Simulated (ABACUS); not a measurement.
## Electronic-structure run, with input and output: W (part 2 of 2)

The same run, continued: W (1 atom in the cell); Kohn-Sham DFT of a periodic cell, PW91, PseudoDojo NC SR 0.5 PBE stringent, no spin polarisation (ABACUS 3.10.1); cutoff 1006.82 eV, 10×10×10 k-mesh, fermi-dirac of 0.05 eV. The structure derives from an entry of the Crystallography Open Database.

Geometry of the input (Å; fractional positions):
```
-1.5823  1.5823  1.5823
1.5823  -1.5823  1.5823
1.5823  1.5823  -1.5823
W  0.0000  0.0000  0.0000
```

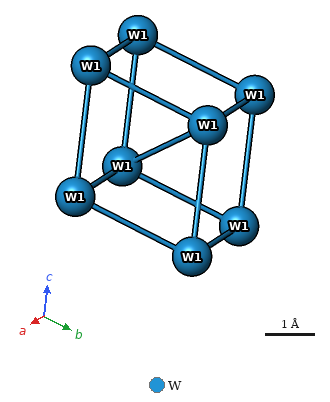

*The input geometry (ball-and-stick view of the cell of the calculation, seen slightly off an axis; atoms are numbered from 1 in the order of the input).*

## What the program printed, continued
```
 -------------------------------------------
                                 init_chg = atomic

 PW ALGORITHM --------------- ION=   1  ELEC=   1--------------------------------
 Notice: Threshold on eigenvalues was too large.
 hsover_error=0.14 > DRHO=0.0354437
 Origin diag ethr = 0.01
 New diag ethr = 0.000253169

 Density error is 0.0357869858175
                          Error Threshold = 0.000253169288197
----------------------------------------------------------
     Energy           Rydberg                 eV
----------------------------------------------------------
 E_KohnSham     -151.8216956402      -2065.6401407281
 E_Harris       -152.8954630167      -2080.2494953759
 E_Fermi        1.6966341548         23.0838919264
----------------------------------------------------------

 PW ALGORITHM --------------- ION=   1  ELEC=   2--------------------------------

 Density error is 0.000848347776184
                          Error Threshold = 0.000255621327268
----------------------------------------------------------
     Energy           Rydberg                 eV
----------------------------------------------------------
 E_KohnSham     -151.8275192913      -2065.7193755667
 E_Harris       -151.8075271214      -2065.4473681403
 E_Fermi        1.6639312124         22.6389455689
----------------------------------------------------------

 PW ALGORITHM --------------- ION=   1  ELEC=   3--------------------------------

 Density error is 8.35622397991e-05
                          Error Threshold = 6.05962697274e-06
----------------------------------------------------------
     Energy           Rydberg                 eV
----------------------------------------------------------
 E_KohnSham     -151.8275809175      -2065.7202140346
 E_Harris       -151.8437797031      -2065.9406098184
 E_Fermi        1.6648741059         22.6517742924
----------------------------------------------------------

 PW ALGORITHM --------------- ION=   1  ELEC=   4--------------------------------

 Density error is 2.39368762306e-07
                          Error Threshold = 5.96873141422e-07
----------------------------------------------------------
     Energy           Rydberg                 eV
----------------------------------------------------------
 E_KohnSham     -151.8275850212      -2065.7202698680
 E_Harris       -151.8280396755      -2065.7264557563
 E_Fermi        1.6643335479         22.6444196242
----------------------------------------------------------

 PW ALGORITHM --------------- ION=   1  ELEC=   5--------------------------------

 Density error is 2.34426781947e-08
                          Error Threshold = 1.70977687362e-09
----------------------------------------------------------
     Energy           Rydberg                 eV
----------------------------------------------------------
 E_KohnSham     -151.8275853554      -2065.7202744144
 E_Harris       -151.8272752250      -2065.7160548746
 E_Fermi        1.6643338523         22.6444237650
----------------------------------------------------------

 PW ALGORITHM --------------- ION=   1  ELEC=   6--------------------------------

 Density error is 1.73546549551e-09
                          Error Threshold = 1.67447701391e-10
----------------------------------------------------------
     Energy           Rydberg                 eV
----------------------------------------------------------
 E_KohnSham     -151.8275853558      -2065.7202744206
 E_KS(sigma->0) -151.8274236294      -2065.7180740203
 E_Harris       -151.8275490202      -2065.7197800493
 E_band         -6.1239163916        -83.3201570017
 E_one_elec     -15.3048296816       -208.2328905898
 E_Hartree      16.0363190044        218.1853134051
 E_xc           -33.2874534157       -452.8990383636
 E_Ewald        -119.2712978101      -1622.7692580718
 E_entropy(-TS) -0.0003234528        -0.0044008005
 E_descf        0.0000000000         0.0000000000
 E_exx          0.0000000000         0.0000000000
 E_Fermi        1.6643396480         22.6445026207
----------------------------------------------------------

 charge density convergence is achieved
 final etot is -2065.7202744 eV
 EFERMI = 22.644502621 eV

 STATE ENERGY(eV) AND OCCUPATIONS    NSPIN == 1
 1/12 kpoint (Cartesian) = 0.0000 0.0000 0.0000 (1157 pws)
       1       -51.6836     0.00200000
       2       -15.2450     0.00200000
       3       -15.2450     0.00200000
       4       -15.2450     0.00200000
       5        12.9123     0.00200000
       6        21.2471     0.00200000
       7        21.2471     0.00200000
       8        21.2471     0.00200000
       9        24.7437    1.16827e-21
      10        24.7437    1.16827e-21
      11        37.0722        0.00000
      12        37.0722        0.00000
      13        37.0722        0.00000
      14        49.3261        0.00000
      15        49.3261        0.00000
      16        51.9006        0.00000
      17        51.9006        0.00000

 2/12 kpoint (Cartesian) = 0.031599 -0.031599 0.0000 (1145 pws)
       1       -51.6709      0.0240000
       2       -15.3775      0.0240000
       3       -15.2865      0.0240000
       4       -15.2457      0.0240000
       5        13.3888      0.0240000
       6        20.9672      0.0240000
       7        21.1699      0.0240000
       8        21.7140      0.0240000
       9        24.3470    3.91560e-17
      10        24.7528    1.16892e-20
      11        37.4473        0.00000
      12        37.8702        0.00000
      13        38.1605        0.00000
      14        46.2505        0.00000
      15        47.5239        0.00000
      16        51.4119        0.00000
      17        52.0964        0.00000

 3/12 kpoint (Cartesian) = 0.063197 -0.063197 0.0000 (1143 pws)
       1       -51.6374      0.0240000
       2       -15.7141      0.0240000
       3       -15.3936      0.0240000
       4       -15.2474      0.0240000
       5        14.6251      0.0240000
       6        20.3096      0.0240000
       7        20.8114      0.0240000
       8        23.0624    5.62195e-06
       9        24.0175    2.84669e-14
      10        24.8386    2.09998e-21
      11        37.7755        0.00000
      12        39.6244        0.00000
      13        40.0646        0.00000
      14        44.0052        0.00000
      15        45.3393        0.00000
      16        48.9760        0.00000
      17        51.9822        0.00000

 4/12 kpoint (Cartesian) = 0.094796 -0.094796 0.0000 (1144 pws)
       1       -51.5959      0.0240000
       2       -16.1114      0.0240000
       3       -15.5232      0.0240000
       4       -15.2496      0.0240000
       5        15.8910      0.0240000
       6        19.6083      0.0240000
       7        20.7756      0.0240000
       8        24.3288    5.63586e-17
       9        25.0830    1.58335e-23
      10        25.1130    8.69119e-24
      11        36.4442        0.00000
      12        37.7035        0.00000
      13        43.2507        0.00000
      14        44.8697        0.00000
      15        45.1911        0.00000
      16        46.8324        0.00000
      17        48.8140        0.00000

 5/12 kpoint (Cartesian) = 0.12639 -0.12639 0.0000 (1146 pws)
       1       -51.5621      0.0240000
       2       -16.4194      0.0240000
       3       -15.6258      0.0240000
       4       -15.2514      0.0240000
       5        16.2756      0.0240000
       6        19.1063      0.0240000
       7        22.0736      0.0239997
       8        24.7086    2.82974e-20
       9        25.4288    1.56961e-26
      10        27.4041    1.09462e-43
      11        34.7522        0.00000
      12        34.8676        0.00000
      13        41.0291        0.00000
      14        45.6861        0.00000
      15        46.9310        0.00000
      16        48.6258        0.00000
      17        49.1619        0.00000

 6/12 kpoint (Cartesian) = 0.15799 0.15799 0.31599 (1148 pws)
       1       -51.5491      0.0120000
       2       -16.5341      0.0120000
       3       -15.6646      0.0120000
       4       -15.2522      0.0120000
       5        16.2506      0.0120000
       6        18.9269      0.0120000
       7        23.2693    4.49098e-08
       8        24.6296    6.86509e-20
       9        25.6111    2.04846e-28
      10        28.6273    1.29716e-54
      11        33.5512        0.00000
      12        34.0539        0.00000
      13        39.2598        0.00000
      14        44.5691        0.00000
      15        49.3800        0.00000
      16        49.9667        0.00000
      17        53.1495        0.00000

[... levels at 6 further k points ...]

------------------------------------------------------------------------------------------
 TOTAL-FORCE (eV/Angstrom)
------------------------------------------------------------------------------------------
                        W1         0.0000000000         0.0000000000         0.0000000000
------------------------------------------------------------------------------------------

----------------------------------------------------------------
 TOTAL-STRESS (KBAR)
----------------------------------------------------------------
        63.3664612130        -0.0000000000        -0.0000000000
        -0.0000000000        63.3664612130         0.0000000000
         0.0000000000         0.0000000000        63.3664612130
----------------------------------------------------------------
 TOTAL-PRESSURE: 63.366461 KBAR

 --------------------------------------------
 !FINAL_ETOT_IS -2065.7202744205824274 eV
 --------------------------------------------
```

## Standard output
```
ABACUS v3.10.1

               Atomic-orbital Based Ab-initio Computation at UStc

 dft_functional readin is: GGA_X_PW91+GGA_C_PW91
 dft_functional in pseudopot file is: PBE
 Please make sure this is what you need

%%%%%%%%%%%%%%%%%%%%%%%%%%%%%%%%%%%%%%%%%%%%%%%%%%%%%%%%%%%%%%%%%%%%%%%%%%%%%%%%%%%%%%%%%%%%%%%%%%%%%%%%%
 Warning: the number of valence electrons in pseudopotential > 6 for W: [Xe] 4f14 5d4 6s2
 Pseudopotentials with additional electrons can yield (more) accurate outcomes, but may be less efficient.
 If you're confident that your chosen pseudopotential is appropriate, you can safely ignore this warning.
%%%%%%%%%%%%%%%%%%%%%%%%%%%%%%%%%%%%%%%%%%%%%%%%%%%%%%%%%%%%%%%%%%%%%%%%%%%%%%%%%%%%%%%%%%%%%%%%%%%%%%%%%

 UNIFORM GRID DIM        : 30 * 30 * 30
 UNIFORM GRID DIM(BIG)   : 30 * 30 * 30
func,idGGA_X_PW91 109
func,idGGA_C_PW91 134
 ---------------------------------------------------------
 Self-consistent calculations for electrons
 ---------------------------------------------------------
 SPIN    KPOINTS         PROCESSORS  THREADS
 1       47              4           4
 ---------------------------------------------------------
 Use plane wave basis
 ---------------------------------------------------------
 ELEMENT NATOM       XC
 W       1
 ---------------------------------------------------------
 Initial plane wave basis and FFT box
 ---------------------------------------------------------
 -------------------------------------------
 SELF-CONSISTENT :
 -------------------------------------------
 START CHARGE      : atomic
 ITER       ETOT/eV          EDIFF/eV         DRHO
 DA1     -2.06564014e+03   0.00000000e+00   3.5787e-02
 DA2     -2.06571938e+03  -7.92348386e-02   8.4835e-04
 DA3     -2.06572021e+03  -8.38467919e-04   8.3562e-05
 DA4     -2.06572027e+03  -5.58334103e-05   2.3937e-07
 DA5     -2.06572027e+03  -4.54641516e-06   2.3443e-08
 DA6     -2.06572027e+03  -6.16627347e-09   1.7355e-09
----------------------------------------------------------------
 TOTAL-STRESS (KBAR)
----------------------------------------------------------------
        63.3664612130        -0.0000000000        -0.0000000000
        -0.0000000000        63.3664612130         0.0000000000
         0.0000000000         0.0000000000        63.3664612130
----------------------------------------------------------------
 TOTAL-PRESSURE: 63.366461 KBAR
```

## Results in brief

```tsv
quantity	value
outcome	converged
space group (tolerance 0.01 Å)	Im-3m (229)
electrons treated	14
free energy	−2065.7203 eV
Fermi energy of the self-consistent step	22.645 eV
gap on the k-point mesh	none (metallic)
pressure	6.34 GPa
largest force (length of the vector)	under 0.001 eV/Å
```

Spin–orbit coupling is left out, which matters for W. The cell is under a pressure of 6.3 GPa at this level, so it is not at its volume of zero pressure.

Hardware: 4 MPI ranks of AMD EPYC 7R43 (Zen 3). The host was shared with other jobs.
